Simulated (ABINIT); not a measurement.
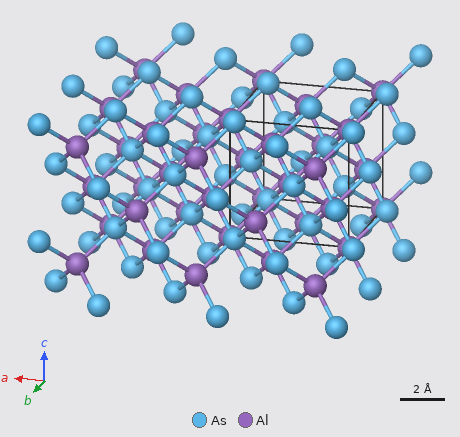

Solid AlAs (set up in F-43m), before the relaxation. A ball-and-stick model of the conventional cell (4 times the calculation's cell), repeated 2 × 2 × 1 with one cell outlined, seen from a free direction. Lengths and directions refer to the drawn axes.

The run lets cell and atoms move.

These are results of ABINIT 10.8.3, Kohn-Sham DFT of a periodic cell, LDA, JTH PAW LDA v2.0 sp, not measurements.

The input:
```
# Pseudopotentials
pp_dirpath "./"
pseudos "As.LDA_PW-JTH_sp.xml, Al.LDA_PW-JTH.xml"

# Structure
acell 3*1.0
rprim
     0.0000000000     5.3486808231     5.3486808231
     5.3486808231     0.0000000000     5.3486808231
     5.3486808231     5.3486808231     0.0000000000
ntypat 2
znucl 33 13
natom 2
typat 1 2
chkprim 0
chksymtnons 0
tolsym 1.0e-6
xred
            3/4            3/4            3/4
            0.0            0.0            0.0

# Plane-wave basis
ecut 20.0
pawecutdg 40.0
ecutsm 0.5

# k points
kptopt 1
ngkpt 6 6 6
nshiftk 1
shiftk 0.0 0.0 0.0

# Exchange and correlation
ixc 7

# Bands and occupations
nband 8
occopt 3
tsmear 0.05 eV

# SCF cycle
nstep 80
tolvrs 1.0e-10

# Output
iomode 3
prteig 0
prtebands 0
prtwf 0
prtden 0

# Relaxation
ionmov 2
optcell 2
ntime 50
tolmxf 2.0e-5
dilatmx 1.08
```

Run as
```bash
abinit run.abi > log 2>&1
```

Where does the relaxation end?

Answer. The energy falls by 1.1 meV per atom in 3 geometry steps. All forces vanish by symmetry, so only the cell relaxes. Pressure: −1.09 GPa at the start and 0.00 GPa at the end. The atoms keep their places relative to the cell (all moves are under 0.005 Å). The volume changes by −1.5 %, with a = b = c 5.661 → 5.633 Å (−0.5 %). Among the contacts that change: Al–As 2.451 → 2.439 Å. The space group stays F-43m (No. 216). The run took 20 s on 1 thread of Intel(R) Xeon(R) Processor @ 2.70GHz (shared host), peak memory 0.1 GiB.
